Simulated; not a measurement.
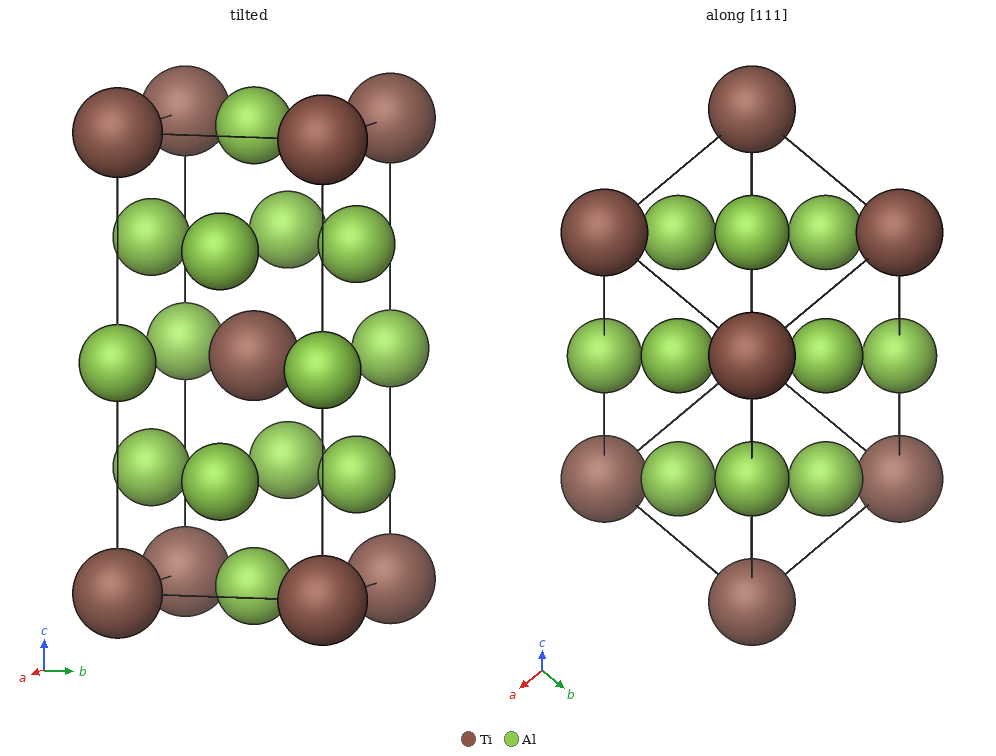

An orthographic spheres-only view of the structure, slightly off an axis and along [111]. The conventional unit cell is drawn as a box. Cell: a = 3.939 Å, b = 3.939 Å, c = 8.450 Å, α = 90.00°, β = 90.00°, γ = 90.00°.

Notes on the structure:

- The structure is one of TiAl$_{3}$.
- It belongs to space group I4/mmm (No. 139) and has a body-centred tetragonal lattice.
- One cell contains 2 Ti, 6 Al, 8 atoms in all.
- Around each Ti lie twelve Al in a cuboctahedral arrangement at about 2.8 to 2.9 Å. The neighbours of Al are eight Al and four Ti in a cuboctahedral arrangement (about 2.8 to 2.9 Å to Al, 2.8 to 2.9 Å to Ti).

The cell started as a structure listed in the Materials Project. It was relaxed with DFT r2SCAN, scalar-relativistic, plane waves, PAW under a constraint or pressure on the cell, so some stress remains.

At this level of theory the cell isn't at rest (stretched, at -5 GPa), so its distances can differ from those at equilibrium, the more so the softer the solid.

Time and hardware: the r2SCAN cell relaxation behind this (8 atoms in its input) took 1.7 min on one thread of Intel Xeon Platinum 8488C (Sapphire Rapids), with a peak memory of 0.79 GiB. The host was shared with other jobs. The program was a development build.
